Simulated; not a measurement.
**A series of single points on LiPb**

System: LiPb (Pm-3m, 2 atoms in the cell).
Method: DFT PBEsol, scalar-relativistic, plane waves, PAW, no spin polarisation.

The 7 runs differ only in the geometry, by a strain of the cell at fixed fractional positions. Against run 4, the strain is εzz = η. The structure derives from an entry of the Crystallography Open Database.

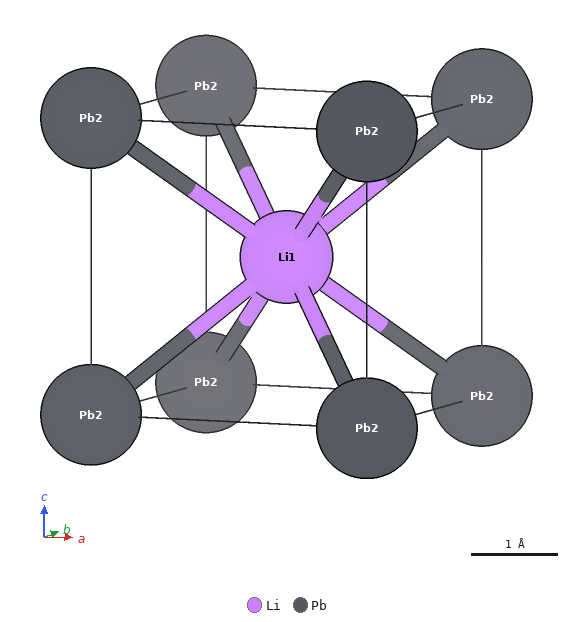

Figure 1. The structure of run 4 (ball-and-stick view of the cell of the calculation, seen slightly off an axis; atoms are numbered from 1 in the order of the input). An atom can appear more than once, as a periodic image.

### Input of run 4
```yaml
crystal:
  lattice:
    - [3.5150948846, 0.0, 0.0]
    - [0.0, 3.5150948846, 0.0]
    - [0.0, 0.0, 3.5150948846]
  atoms:
    - { symbol: Li, position: [0.5, 0.5, 0.5] }
    - { symbol: Pb, position: [0.0, 0.0, 0.0] }
basis:
  ecutwfc: 420
kpoints:
  mp_grid: { grid: [14, 14, 14] }
hamiltonian:
  xc: pbesol
scf:
  occupations: { method: gaussian, width: 0.1 }
output:
  forces: true
  stress: true
  eigenvalues: true
```

Command:
```bash
dft run input.yaml --threads 1 --pin off --max-ram 2560MiB --backend cpu --events-out ev --progress --plain --runs-dir out
```

Run 6 differs from it as follows:
```diff
-    - [0.0, 0.0, 3.5150948846]
+    - [0.0, 0.0, 3.6205477312]
```

### Results, with one run withheld

| run | strain parameter η (%) | free energy per atom, from the lowest run given (meV) | pressure (GPa) |
| --- | --- | --- | --- |
| 1 | −4.5000 | 8.71 | 1.79 |
| 2 | −3.0000 | 3.51 | 1.09 |
| 3 | −1.5000 | 0.72 | 0.48 |
| 4 | 0.0000 | 0.00 | −0.08 |
| 5 | 1.5000 | 0.99 | −0.60 |
| 6 | 3.0000 | ? | ? |
| 7 | 4.5000 | 7.93 | −1.48 |

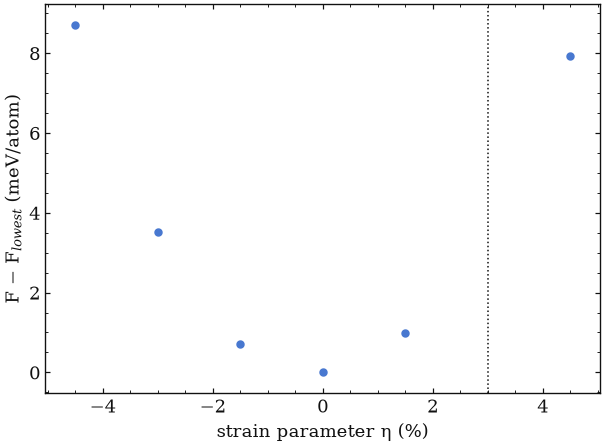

Figure 2. Free energy per atom of the runs given; the dotted line marks run 6.

What should run 6 give?

A cubic polynomial in the coordinate, fitted to the 6 runs given, misses them by at most 0.06 meV per atom. With x = η + 0.5000, it reads F = −0.018127 − 0.28854 x + 0.42922 x² − 0.010768 x³ (meV per atom). At run 6 it gives 3.77 meV per atom, and the run itself gives 3.68. The fit has its minimum at η = −0.1595 %.

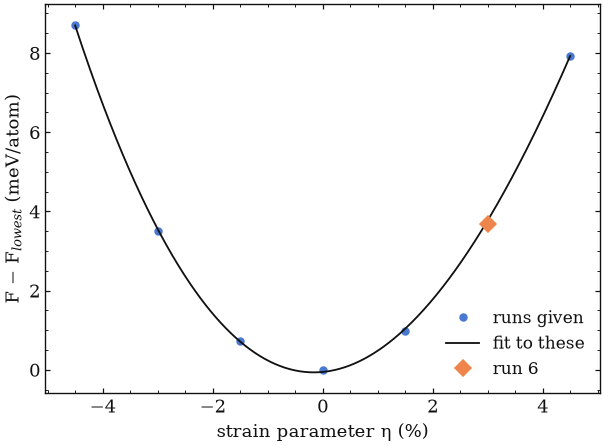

Figure 3. The fit and the withheld run.

### Output, shortened to warnings, some set-up lines, iterations and results (run 6)
```
Basis set: ecut = 420 eV, 881 PW (Γ), exchange–correlation on 48×48×50 points (8 copies of the dense FFT grid, shifted against one another)
Symmetry: 16 space group operations
k-points: 288 of 2744
Initial density: superposition of atomic densities (neutral atoms: chi_scale 0, normalization atom), corrected by the library's trained network
[...]
SCF iter   1: F=—  HF=-11958.528623 eV  |F-HF|=—  |Δ(HF+E_count)|=         —  Δρ=2.01e-3  dr2=1.10e-3  ethr=1.77e-3  ⟨swp⟩=6.0  Hψ=21432  notcnv=0
SCF iter   2: F=—  HF=-11958.527251 eV  |F-HF|=—  |Δ(HF+E_count)|=   1.37e-3  Δρ=1.13e-3  dr2=4.45e-4  ethr=6.48e-6  ⟨swp⟩=2.3  Hψ=8175  notcnv=0
SCF iter   3: F=—  HF=-11958.527126 eV  |F-HF|=—  |Δ(HF+E_count)|=   1.25e-4  Δρ=6.18e-4  dr2=2.39e-4  ethr=2.62e-6  ⟨swp⟩=2.0  Hψ=6065  notcnv=0
SCF iter   4: F=—  HF=-11958.527010 eV  |F-HF|=—  |Δ(HF+E_count)|=   1.16e-4  Δρ=1.32e-4  dr2=1.42e-5  ethr=1.41e-6  ⟨swp⟩=2.0  Hψ=5439  notcnv=0
SCF iter   5: F=—  HF=-11958.527007 eV  |F-HF|=—  |Δ(HF+E_count)|=   3.57e-6  Δρ=2.34e-5  dr2=4.87e-7  ethr=8.38e-8  ⟨swp⟩=2.0  Hψ=5776  notcnv=0
SCF iter   6: F=—  HF=-11958.527007 eV  |F-HF|=—  |Δ(HF+E_count)|=   7.60e-8  Δρ=1.14e-5  dr2=1.26e-7  ethr=5.88e-10  ⟨swp⟩=7.2  Hψ=16621  notcnv=0
SCF iter   7: F=-11958.527006 eV  HF=-11958.527006 eV  |F-HF|=7.34e-9  |Δ(HF+E_count)|=   5.13e-8  Δρ=2.72e-6  dr2=7.57e-9  ethr=5.88e-10  ⟨swp⟩=4.4  Hψ=11514  notcnv=0
SCF 1 converged in 7 iterations: F = -11958.527006 eV  dr2 = 7.57e-9
SCF converged after 7 iterations
Free energy (F): -11958.527006 eV
Harris-Foulkes:  -11958.527006 eV  (|F-HF|=7.34e-9)
Internal energy: -11958.523890 eV  (E = F + TS)
E sigma→0 (E₀):  -11958.525448 eV
Entropy (-TS):   -0.003117 eV (-1.558 meV/atom)
Fermi energy:    7.975656 eV
--- Per-component energies (eV) ---
  E_band       = -144.946622
  E_kinetic    = 311.923611
  E_local      = -1254.107419  (includes V_loc(G=0)·N_el)
  E_nonlocal   = 318.310600
  E_hartree    = 487.358856
  E_xc         = -229.356413
  E_vxc        = -146.293861  (∫ρ·V_xc dr)
  E_paw        = -10276.626252  (= ΣΔE_a)
  E_vpaw       = -349.500434  (= ΣTr[D̂ρ^β])
  E_aug_tail   = 0.000058  (compensation charges beyond the density's cutoff)
  E_ewald      = -1316.089047
  E_core_change = 0.062117  (= ΣΔE_core)
  E_smearing   = -0.003117  (= −TS)
  E_closure    = -0.000000  (closes the sum)
  Σ components = -11958.527006   (vs F -11958.527006, Δ=0.00e0)
--- Forces (eV/Å), atoms counted from 1 ---
  atom   1  Li     0.00000000     0.00000000     0.00000000
  atom   2  Pb     0.00000000     0.00000000     0.00000000
  max |Σ_I F_I| component: 0.00e0 eV/Å
--- Stress (GPa, compression-positive) ---
       -0.730821       0.000000       0.000000
        0.000000      -0.730821       0.000000
        0.000000       0.000000      -1.726137
  P = ⅓ Tr σ = -1.0626 GPa (-10.626 kbar)
```

Notes: Spin–orbit coupling is left out, which matters for Pb.

Run times: 7 timed runs behind this (PBEsol single point; inputs of 2 atoms) took 3.9 to 10 s of wall time each (median 8.7 s), on one thread of Arm Neoverse V1. The hosts were shared with other jobs. The program was a development build.
